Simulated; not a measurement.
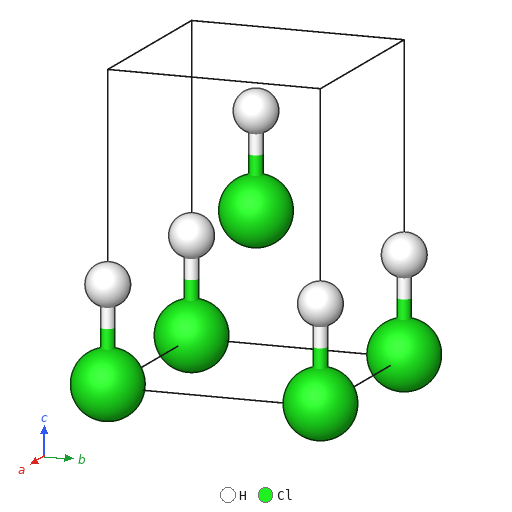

System: HCl, space group I4mm (No. 107). The picture shows the conventional cell.

Input of the run:
```
crystal:
  lattice:
    - [-1.4582531968, 1.458253247, 2.0826404211]
    - [1.4582531968, -1.458253247, 2.0826404211]
    - [1.4582531968, 1.458253247, -2.0826404211]
  atoms:
    - { symbol: H, position: [0.6770682006, 0.6770682006, 0.0] }
    - { symbol: Cl, position: [0.9909317994, 0.9909317994, 0.0] }
basis:
  ecutwfc: 420
kpoints:
  mp_grid: { grid: [8, 8, 8] }
hamiltonian:
  xc: pbesol
scf:
  occupations: { method: fixed }
output:
  eigenvalues: true
phonons:
  method: dfpt
  dielectric: true
  rigid_motions: translations
  eigenvectors: true
```

Method: infrared-active and silent optical phonons at the zone centre of an insulator with atoms at rest in the given cell, intensity summed over the level, zero macroscopic field, imaginary frequencies are negative; PAW. Level: PBEsol, no spin polarisation.

- wave cutoff: 420 eV
- k mesh: 8×8×8
- occupations: fixed
- pressure: 42 GPa

Describe the result: the infrared spectrum of the zone-centre phonons.

Two modes are imaginary, the softest at 295.0i cm⁻¹, so the structure is dynamically unstable. The strongest infrared line is at 2548.8 cm⁻¹, the only infrared-active level among the modes of real frequency.

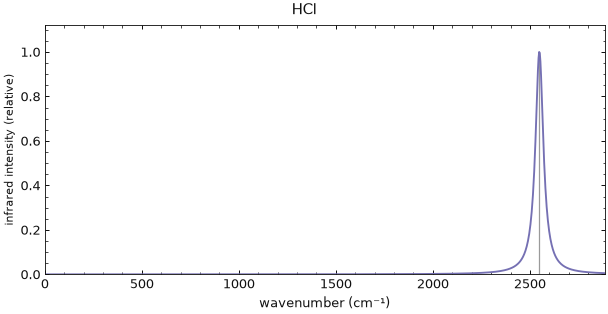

Lines are broadened by Lorentzians of 49 cm⁻¹ full width; the spectrum is scaled to its strongest line. These are zero-field (TO) frequencies; inactive modes don't show. Modes with imaginary frequency are left out of the spectrum.

Keep in mind: coarse k mesh; response not fully shown to be converged on the k mesh; gap may have closed between mesh points.

Time and hardware: the PBEsol phonon run behind this needed 25 s on one thread (processor not recorded). The program was a development build.
